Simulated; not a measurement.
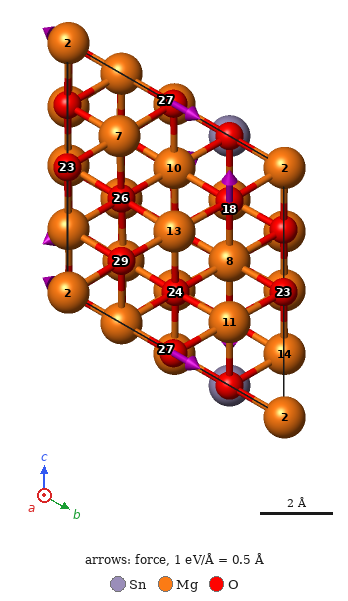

Starting geometry of a defect cell of composition Mg₁₅SnO₁₆ (cell charge +2) with the computed forces as purple arrows. The picture is a ball-and-stick view of the cell of the calculation, seen along the a axis.

Case: Sn on a Mg site (a), charge +2, atoms relaxed at the host's cell.

The calculation used DFT PBE, scalar-relativistic, plane waves, PAW.

Input
```yaml
crystal:
  lattice:
    - [-4.2535896552, 4.2535896552, -4.2535896552]
    - [4.2535896552, 4.2535896552, 4.2535896552]
    - [4.2535896552, -4.2535896552, -4.2535896552]
  atoms:
    - { symbol: Sn, position: [0.25, 0.75, 0.0] }
    - { symbol: Mg, position: [-0.0047390804, 0.0047390804, 0.0] }
    - { symbol: Mg, position: [0.5047390804, 0.75, 0.7452609196] }
    - { symbol: Mg, position: [0.75, 0.25, 0.0] }
    - { symbol: Mg, position: [0.25, 0.0047390804, 0.7452609196] }
    - { symbol: Mg, position: [0.5047390804, 0.4952609196, 0.0] }
    - { symbol: Mg, position: [-0.0047390804, 0.2405218392, 0.7452609196] }
    - { symbol: Mg, position: [0.75, 0.75, 0.5] }
    - { symbol: Mg, position: [0.5047390804, 0.0047390804, 0.5094781608] }
    - { symbol: Mg, position: [0.7405218392, 0.4952609196, 0.7452609196] }
    - { symbol: Mg, position: [-0.0047390804, 0.75, 0.2547390804] }
    - { symbol: Mg, position: [0.25, 0.25, 0.5] }
    - { symbol: Mg, position: [-0.0047390804, 0.4952609196, 0.4905218392] }
    - { symbol: Mg, position: [0.7594781608, 0.0047390804, 0.2547390804] }
    - { symbol: Mg, position: [0.5047390804, 0.2594781608, 0.2547390804] }
    - { symbol: Mg, position: [0.25, 0.4952609196, 0.2547390804] }
    - { symbol: O, position: [0.25, 0.4906576316, 0.7406576316] }
    - { symbol: O, position: [-0.0093423684, 0.75, 0.7406576316] }
    - { symbol: O, position: [0.5, 0.5, 0.5] }
    - { symbol: O, position: [0.75, 0.0, 0.75] }
    - { symbol: O, position: [0.25, 0.75, 0.5] }
    - { symbol: O, position: [0.5, 0.25, 0.75] }
    - { symbol: O, position: [0.0, 0.0, 0.5] }
    - { symbol: O, position: [0.75, 0.5, 0.25] }
    - { symbol: O, position: [0.5093423684, 0.75, 0.2593423684] }
    - { symbol: O, position: [0.75, 0.25, 0.5] }
    - { symbol: O, position: [-0.0093423684, 0.4906576316, 0.0] }
    - { symbol: O, position: [0.25, 0.0093423684, 0.2593423684] }
    - { symbol: O, position: [0.0, 0.25, 0.25] }
    - { symbol: O, position: [0.75, 0.75, 0.0] }
    - { symbol: O, position: [0.5093423684, 0.0093423684, 0.0] }
    - { symbol: O, position: [0.25, 0.25, 0.0] }
  host:
    lattice:
      - [0.0, 2.1267948276, 2.1267948276]
      - [2.1267948276, 0.0, 2.1267948276]
      - [2.1267948276, 2.1267948276, 0.0]
    atoms:
      - { symbol: Mg, position: [0.0, 0.0, 0.0] }
      - { symbol: O, position: [0.5, 0.5, 0.5] }
total_charge: 2
basis:
  ecutwfc: 420
  xc_grid: 2
kpoints:
  mp_grid: { grid: [2, 2, 2], shift: [0.5, 0.5, 0.5] }
hamiltonian:
  xc: pbe
scf:
  occupations: { method: gaussian, width: 0.01 }
output:
  forces: true
  stress: false
  eigenvalues: true
  charged_corrections:
    defect_position: [0.25, 0.75, 0.0]
    epsilon: [[11.1915, 0.0, 0.0], [0.0, 11.1915, 0.0], [0.0, 0.0, 11.1915]]
  write_density: true
  write_potential: true
  elf: true
  volumetric_format: npy
relax:
  adjacent_minimum: "off"
  f_tol: 0.025
  max_steps: 45
```

Launched with:
```bash
dft run input.yaml --threads 4 --pin off --max-ram 6144MiB --backend cpu --events-out ev --progress --plain --runs-dir out
```

What follows when this structure is relaxed?

Answer. It isn't relaxed: the largest force vector, on O atoms, is 2.14 eV/Å. The atoms end up moving mostly along the starting forces (cosine between the two patterns 0.97). The largest moves, 0.11 Å, are those of O17, O18, O25, O27, O28 and O31. O28 goes along [0 −1 −1]. Mg and Sn stay in place. The lattice vectors keep their values. Near-neighbour distances that change, for instance: Mg12–O17 2.047 → 2.160 Å, Sn1–O17 2.206 → 2.093 Å. Bond angles that change, for instance: O17–Mg6–O25 92.1° → 86.0°, O17–Mg6–O24 179.9° → 176.8°, Sn1–O18–Mg2 89.0° → 92.0°. After 4 accepted moves (5 points after the start) the energy has fallen by 0.763 eV per cell of the calculation. Largest force component: 2.1 eV/Å at the start, 0.00034 eV/Å at the end. The line search rejected the trial step at point 3 of the run, counted from 0.

Limits of the set-up: the periodic images lie only 7.4 Å apart, so the values are limited by the cell's size; the cell is charged, on a uniform background, and energies carry no finite-size correction.

Run time: the PBE relaxation behind this (32 atoms in its input) needed 21 s of wall time on 4 threads of Arm Neoverse V1, with a peak memory of 0.79 GiB. The machine was shared with other jobs. The program was a development build.
